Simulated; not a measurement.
System: AgI.

Input file:

```
crystal:
  lattice:
    - [4.3953279673, 0.0, 0.0]
    - [0.0, 4.3953279673, 0.0]
    - [0.0, 0.0, 6.4313930436]
  atoms:
    - { symbol: Ag, position: [0.0, 0.0, 0.0] }
    - { symbol: Ag, position: [0.5, 0.5, 0.0] }
    - { symbol: I, position: [0.0, 0.5, 0.7086198021] }
    - { symbol: I, position: [0.5, 0.0, 0.2913801979] }
kpoints:
  mp_grid: { grid: [6, 6, 4] }
  band_path:
    path:
      - [0.0, 0.0, 0.0]
      - [0.0, 0.5, 0.0]
      - [0.5, 0.5, 0.0]
      - [0.0, 0.0, 0.5]
      - [0.0, 0.5, 0.5]
      - [0.5, 0.5, 0.5]
    npoints: 1
hamiltonian:
  xc: lda
scf:
  occupations: { method: fixed }
  n_extra_bands: 5
output:
  forces: true
  stress: true
  eigenvalues: true
  write_density: true
  write_potential: true
  elf: true
  volumetric_format: npy
```

Run with:

```sh
dft run input.yaml --threads 2 --pin off --max-ram 2211MiB --backend cpu --events-out ev --progress --plain --runs-dir out
```

Below, planes, directions and counts refer to the conventional cell (a = 4.40 Å, b = 4.40 Å, c = 6.43 Å, α = 90.00°, β = 90.00°, γ = 90.00°).

Space group P4/nmm; a cell that goes back to a database of computed crystals (as listed there, or changed since), not necessarily the ambient phase; started from the database structure prototype, which need not be the ambient phase; not relaxed (largest force 0.5 eV/Å); computed pressure about −3 GPa in this cell.

The calculation used DFT, LDA, plane waves, PAW.

Q: What can the converged valence pseudo-density and electron localisation function tell about the bonding?

A: Ag–I (2.89 Å): ρ is about 0.29 e/Å³ halfway; the ELF is about 0.35 at the midpoint and 0.15 at its lowest between the atoms.

Q: Does the calculation give a band gap?

A: It is gapped, with a Kohn–Sham gap of 1.1 eV at the computed k-points, an upper bound to the gap of this method.

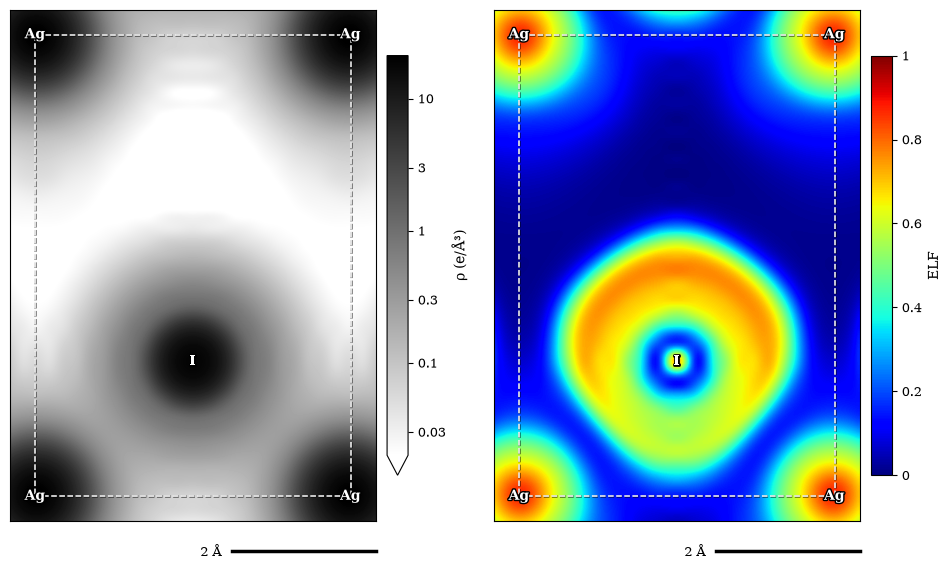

Computed valence pseudo-density and electron localisation function on the (100) plane of the conventional cell, in this order. 

Core electrons are frozen (PAW), and the valence fields are smoothed inside the atomic spheres.

Run time: the LDA single point behind this (4 atoms in its input) took 5.8 s of wall time on 2 threads of Arm Neoverse V1, with a peak memory of 0.42 GiB. The host was shared with other jobs. The program was a development build.
